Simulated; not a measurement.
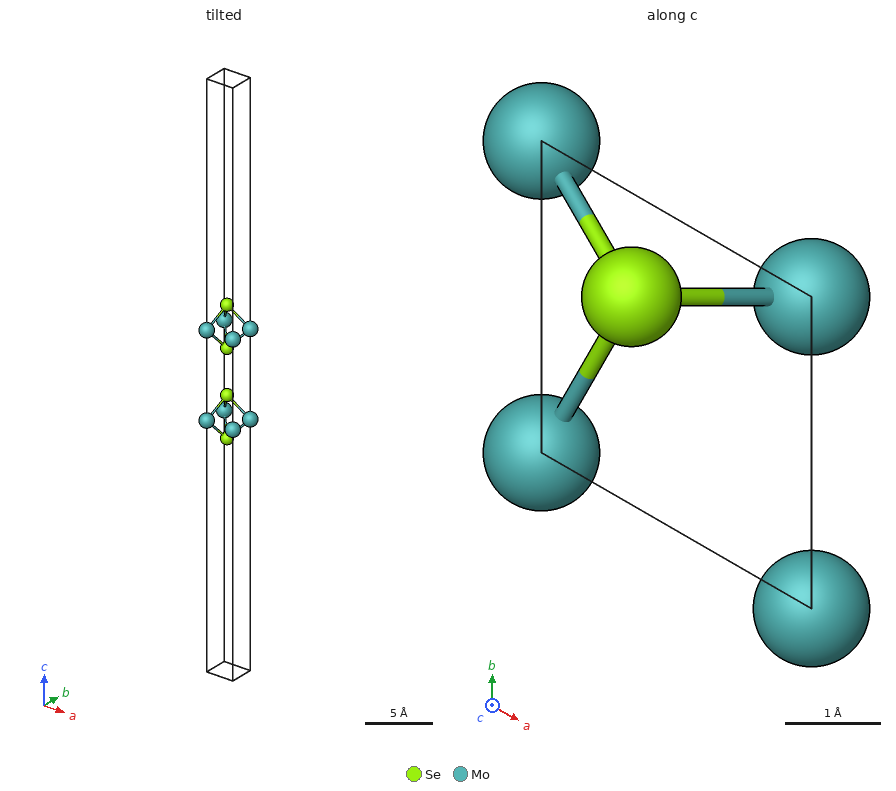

Ball-and-stick drawing of the structure, looking slightly off an axis and along the c axis. The frame is the simulation cell; atoms at its boundary are shown with their periodic copies.

Describe the arrangement of the atoms.

Formula: MoSe2. The cell has 6 atoms, namely 2 Mo, 4 Se. Se is linked to three Mo in a trigonal pyramidal arrangement at about 2.5 Å. Around each Mo lie six Se in a trigonal prismatic arrangement at about 2.5 Å. Some metal-metal contacts may not be counted. The contacts within bonding distance build MoSe2 layers parallel to (001).

Provenance: a structure based on an entry of the Crystallography Open Database, from which a slab or single sheet was cut. The atoms were relaxed in a fixed cell with DFT PBE+D3(BJ), scalar-relativistic, plane waves, PAW.

The PBE+D3(BJ) relaxation behind this (6 atoms in its input) took 61 s on 4 threads of Intel Xeon Platinum 8488C (Sapphire Rapids), with a peak memory of 1.3 GiB. The host was shared, so the time is rough. The program was a development build.
